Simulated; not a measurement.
Zn8CuO8 (cell charge +1, with a compensating background) (cell with a defect)

Input file:

```
crystal:
  lattice:
    - [-3.351, -5.804102, 0.0]
    - [5.0265, -2.902051, 0.0]
    - [0.0, 0.0, 5.226]
  atoms:
    - { symbol: Zn, position: [0.5, 0.3333333, 0.0] }
    - { symbol: Zn, position: [0.5, 0.6666667, 0.5] }
    - { symbol: O, position: [0.5, 0.3333333, 0.375] }
    - { symbol: O, position: [0.5, 0.6666667, 0.875] }
    - { symbol: Zn, position: [0.25, 0.8333333, 0.0] }
    - { symbol: Zn, position: [0.25, 0.1666667, 0.5] }
    - { symbol: O, position: [0.25, 0.8333333, 0.375] }
    - { symbol: O, position: [0.25, 0.1666667, 0.875] }
    - { symbol: Zn, position: [0.0, 0.3333333, 0.0] }
    - { symbol: Zn, position: [0.0, 0.6666667, 0.5] }
    - { symbol: O, position: [0.0, 0.3333333, 0.375] }
    - { symbol: O, position: [0.0, 0.6666667, 0.875] }
    - { symbol: Zn, position: [0.75, 0.8333333, 0.0] }
    - { symbol: Zn, position: [0.75, 0.1666667, 0.5] }
    - { symbol: O, position: [0.75, 0.8333333, 0.375] }
    - { symbol: O, position: [0.75, 0.1666667, 0.875] }
    - { symbol: Cu, position: [0.7472945, 0.4934753, 0.44055] }
total_charge: 1
basis:
  ecutwfc: 420.0
kpoints:
  mp_grid: { grid: [2, 2, 2] }
hamiltonian:
  xc: lda
  pseudopotentials: { kind: paw, paw: { folder: soft_1 } }
scf:
  occupations: { method: fermi_dirac, width: 0.05 }
  lower_state_search: "off"
relax:
  f_tol: 0.08
  max_steps: 25
  adjacent_minimum: "off"
output:
  write_density: true
  write_potential: true
  elf: true
  volumetric_format: npy
```

Run with:

```sh
dft run input.yaml --threads 1 --pin off --max-ram 3072MiB --backend cpu --events-out ev --progress --plain --runs-dir out
```

The fields are those of the run's last geometry, not of the input's.

Computed without spin polarisation; PAW files of the earlier set (soft_1).

The calculation used DFT LDA, scalar-relativistic, plane waves, PAW.

Predict the valence pseudo-density and electron localisation function between the atoms.

Answer. Zn–O (1.96 Å): ρ at the midpoint is about 0.62 e/Å³; the ELF peaks at about 0.85 in the valence shell of O, 0.6 Å from its nucleus, and is about 0.25 at the midpoint; no shared electron pair shows on this line.
Zn–O (1.98 Å): ρ is about 0.59 e/Å³ halfway; the ELF peaks at about 0.85 in the valence shell of O, 0.6 Å from its nucleus, and is about 0.25 at the midpoint (no shared electron pair shows on this line).

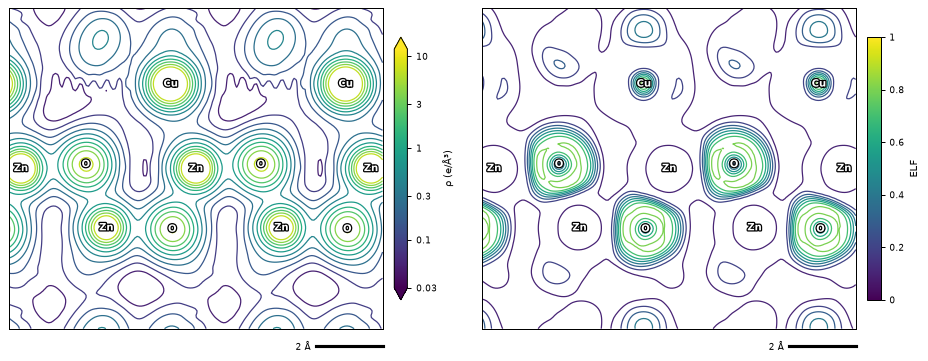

Computed valence pseudo-density and electron localisation function on the (110) plane of the calculation cell, in this order. Atoms just off the plane (Zn, 0.9 Å away) can leave unmarked features too.

The LDA relaxation behind this (17 atoms in its input) needed 2.3 min of wall time on one thread of Arm Neoverse V1, with a peak memory of 0.52 GiB. The host was shared, and the program was a development build.
